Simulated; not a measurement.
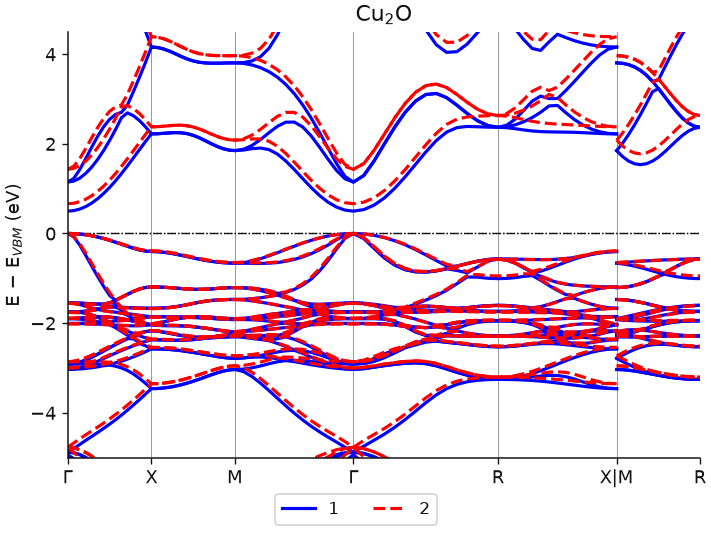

Band structures of Cu2O, space group Pn-3m, 6 atoms in the cell (cubic a = 4.260 Å), by two methods on the same cell. Each is counted from its own valence-band top.

Question: Which curve is which? The methods: PBEsol, BLYP.

Answer: 1 is PBEsol; 2 is BLYP. PBEsol gives a gap of 0.50 eV along the path and BLYP gives a gap of 0.66 eV along the path.

Settings. PBEsol: built-in PAW, no spin polarisation, no spin-orbit coupling, 6×6×6 k mesh, 420 eV cutoff, Fermi-Dirac smearing of 0.05 eV. BLYP: built-in PAW, no spin polarisation, no spin-orbit coupling, 6×6×6 k mesh, 420 eV cutoff, Fermi-Dirac smearing of 0.05 eV.

Bands are joined in order of energy. The cell is at 9 GPa in BLYP and −3 GPa in PBEsol. The PAW data sets were made with another functional. LDA, GGA and most meta-GGA functionals understate gaps.

Timing: of two timed runs behind this (inputs of 6 atoms), the shorter needed 12 s of wall time and the longer 15 s, on 1 to 2 threads of Intel Xeon at 2.3 GHz or Intel Xeon at 2.5 GHz (Skylake/Cascade Lake). The hosts were shared, so the times are rough. The program was a development build.
